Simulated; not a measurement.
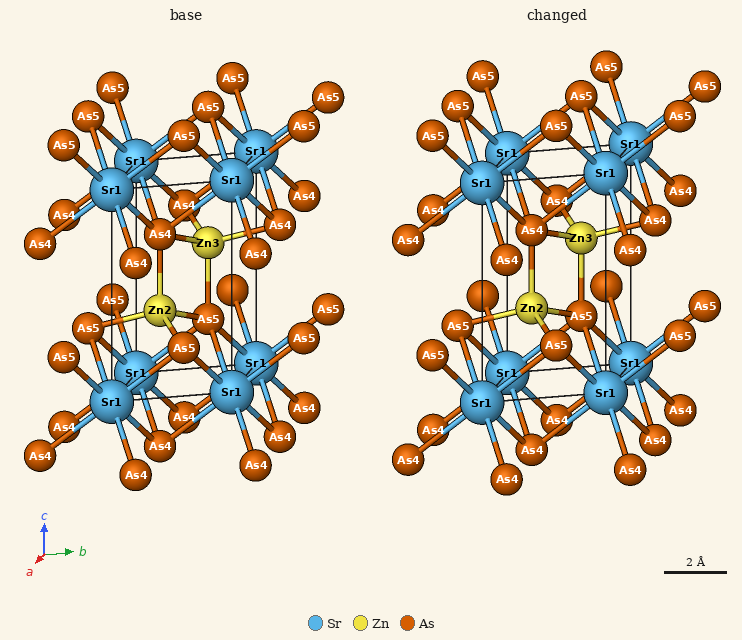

Left: a crystal of SrZn$_{2}$As$_{2}$ (set up in P-3m1). Right: the same structure after one change, at the same scale. The picture is a ball-and-stick view of the cell of the calculation, seen slightly off an axis.

Computed with DFT LDA, scalar-relativistic, plane waves, PAW. Settings: plane-wave cutoff 420 eV; k-point mesh 12 × 12 × 6; occupations gaussian; smearing width 0.01 eV; no spin polarisation.

### What distinguishes the right structure from the left one?

The volume is changed by +10.0 %. The cell's shape and the atoms are relaxed at that volume.

### What does the change do?

The drawn cell changes as follows: a = b 4.132 → 4.258 Å (+3.0 %), c 7.099 → 7.355 Å (+3.6 %); the volume changes by +10.0 %. The largest moves relative to the cell, 0.036 Å, are those of As4 and As5. As5 goes along +c. Largest moves by element: As 0.036 Å, Zn 0.003 Å. Sr stays in place. Among the bonded contacts that change: As–Sr 3.061 → 3.184 Å, As–Zn 2.489 → 2.557 Å, As–Zn 2.552 → 2.606 Å. The space group stays P-3m1 (No. 164). It costs 37.1 meV per atom. The pressure goes from 0.0 to −5.2 GPa.

Wall times with 5 atoms in the input: LDA fixed-volume relaxation, 44 s; LDA cell relaxation, 66 s. They ran on 2 threads of Arm Neoverse V2. Each time covers all that its run computed. The hosts were shared with other jobs. The program was a development build.
